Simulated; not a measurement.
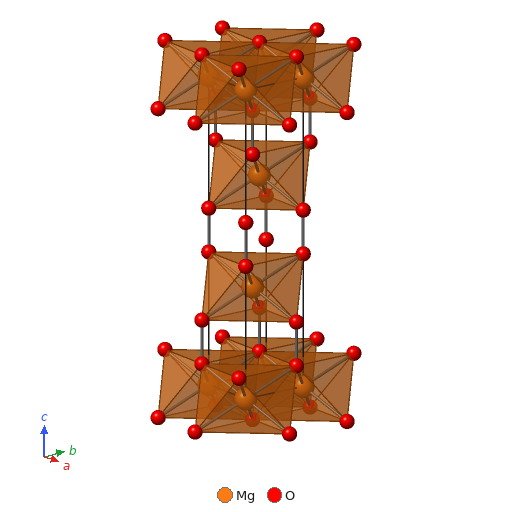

System: MgO₂, space group R-3m (No. 166). The picture shows the conventional cell.

Starting cell:
```cif
data_structure
_symmetry_space_group_name_H-M 'P 1'
_symmetry_Int_Tables_number 1
_cell_length_a 3.9124
_cell_length_b 3.9124
_cell_length_c 3.9124
_cell_angle_alpha 47.588
_cell_angle_beta 47.588
_cell_angle_gamma 47.588
_cell_volume 29.88
loop_
_atom_site_label
_atom_site_type_symbol
_atom_site_fract_x
_atom_site_fract_y
_atom_site_fract_z
_atom_site_occupancy
Mg1 Mg 0.00000 0.00000 0.00000 1
O1 O 0.42912 0.42912 0.42912 1
O2 O 0.57088 0.57088 0.57088 1
```

One of the inputs:
```
crystal:
  lattice:
    - [1.604761016, 0.9265092046, 3.4939788749]
    - [-1.604761016, 0.9265092046, 3.4939788749]
    - [0.0, -1.8530184092, 3.4939788749]
  atoms:
    - { symbol: Mg, position: [0.0, 0.0, 0.0] }
    - { symbol: O, position: [0.428786, 0.428786, 0.428786] }
    - { symbol: O, position: [0.571214, 0.571214, 0.571214] }
basis:
  ecutwfc: 500
kpoints:
  mp_grid: { grid: [12, 12, 12] }
hamiltonian:
  xc: r2scan
scf:
  occupations: { method: gaussian, width: 0.02 }
output:
  forces: true
  stress: true
  eigenvalues: true
relax:
  adjacent_minimum: "off"
  f_tol: 0.005
  max_steps: 80
  cell: { stress_tol: 0.05 }
```

Run as:
```bash
dft run input.yaml --threads 1 --pin off --max-ram 2560MiB --backend cpu --events-out ev --progress --plain --runs-dir out
```

Calculation: third-order Birch-Murnaghan fit to density functional energies at scaled volumes of the given relaxed cell, shape and atoms relaxed at each volume (as far as symmetry leaves them free); energies count from the fitted minimum; plane waves with PAW datasets, Γ-centred k mesh. Level: r2SCAN, no spin polarisation.

wave cutoff 500 eV; k mesh 12×12×12; occupations Gaussian; smearing width 0.02 eV.

Describe the result: the energy above the minimum against volume. The volume takes the values 9.363, 9.661, 9.960, 10.259, 10.558 Å³/atom.

A third-order Birch–Murnaghan fit gives V0 = 9.96 Å³/atom, B0 = 134 GPa and B′ = 4.1. The energy above the minimum is 16.7 meV/atom at volume 9.363 Å³/atom and 13.6 meV/atom at 10.558 Å³/atom; the lowest computed point is at volume 9.960 Å³/atom (0.0 meV/atom).

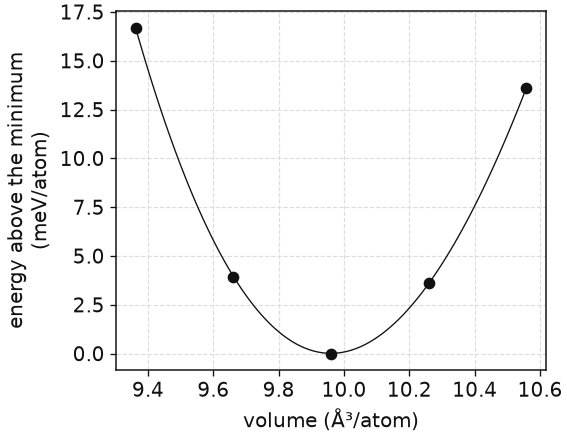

Wall time of the runs with 3 atoms in the input, where recorded: r2SCAN fixed-volume relaxation (4 runs), 43 to 47 s each; r2SCAN cell relaxation, 75 s. They ran on one thread of Intel Xeon at 2.7 GHz. This isn't a like-for-like benchmark. The hosts were shared, and the program was a development build.
